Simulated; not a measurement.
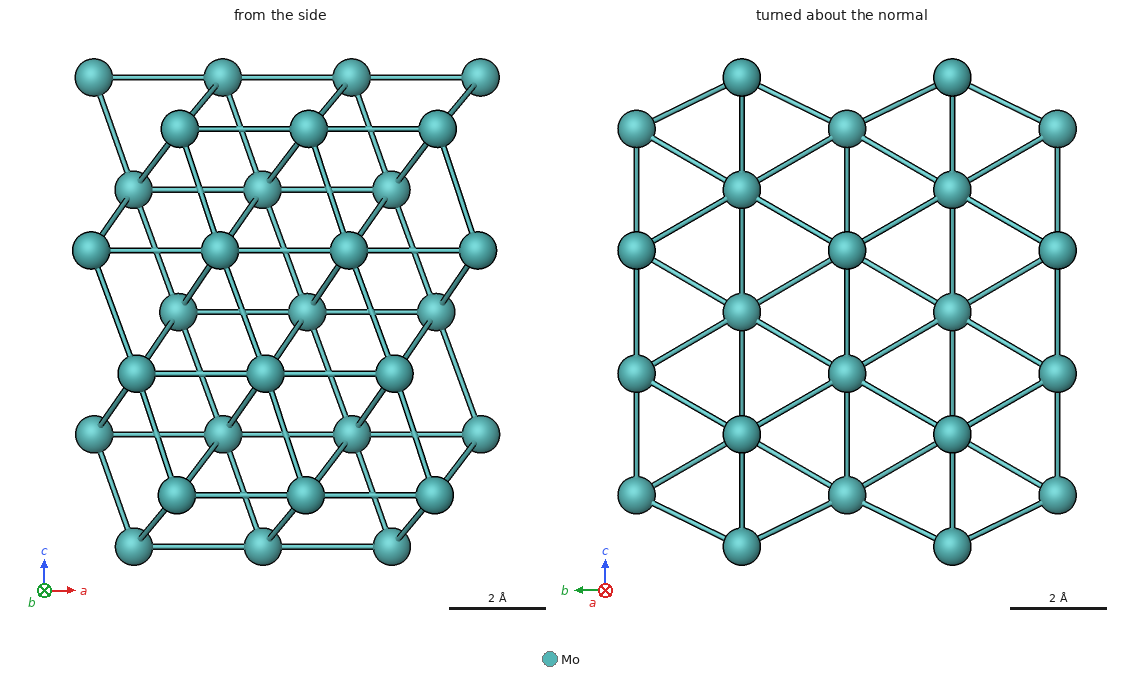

A ball-and-stick picture of a periodic slab, seen from the side and turned about the normal. The surface normal points up in side views; the vacuum is left out. 3×2 cells are drawn in the plane, with atoms at the edges repeated.

The cell holds 9 Mo. The slab was cut from bulk Mo (Im-3m).

What is the thickness of the slab?

About 10 Å from the lowest to the highest atom.

Count the planes and say what each contains, starting at the top.

Nine planes: Mo / Mo / Mo / Mo / Mo / Mo / Mo / Mo / Mo.

On which plane does the slab lie?

(2 1 1).

Method used: unnamed code, DFT PBEsol, scalar-relativistic, plane waves, PAW. It ran with E_cut = 420 eV, a 13×8×1 mesh of k-points, Gaussian smearing of 0.1 eV, no spin polarisation.

Work functions?

4.17 eV on both faces.

Starting structure: a structure based on an entry of the Crystallography Open Database, from which, or from its relaxed cell, a slab was cut. The atoms were relaxed in a fixed cell with DFT PBEsol, scalar-relativistic, plane waves, PAW.

Time and hardware: the PBEsol relaxation behind this (9 atoms in its input) took 9.2 min (wall time) on 2 threads of Arm Neoverse N1, with a peak memory of 0.97 GiB. The host was shared, so the time is rough. The program was a development build.
